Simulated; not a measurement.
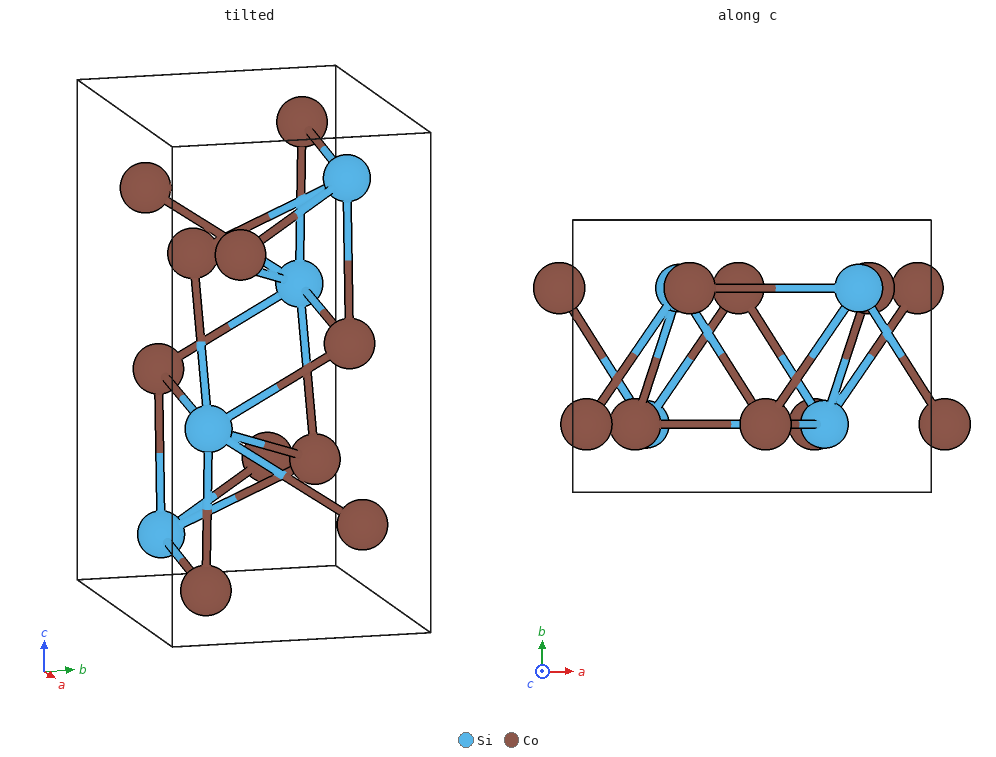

View slightly off an axis and along the c axis, drawn as a ball-and-stick model. Thin lines show the conventional unit cell, with boundary atoms drawn in all their periodic places.

- It has the composition Co2Si.
- The lattice is primitive orthorhombic and the space group Pnma (No. 62).
- Cell content: 8 Co, 4 Si, that is 4 formula units.
- Si is linked to ten Co. Some metal-metal contacts may not be counted.
- The bonds build a three-dimensional framework.

Provenance: a structure as deposited in the Crystallography Open Database. Earlier steps of the study may have refined or changed the cell and positions. It went into a calculation with the program.

At this level of theory the cell isn't at rest (stretched, at -5 GPa), so its distances can differ from those at equilibrium, the more so the softer the solid.

The run behind this (12 atoms in its input) needed 9.7 min (wall time) on 2 threads of Arm Neoverse V1, with a peak memory of 1.6 GiB. The host was shared, and the program was a development build.
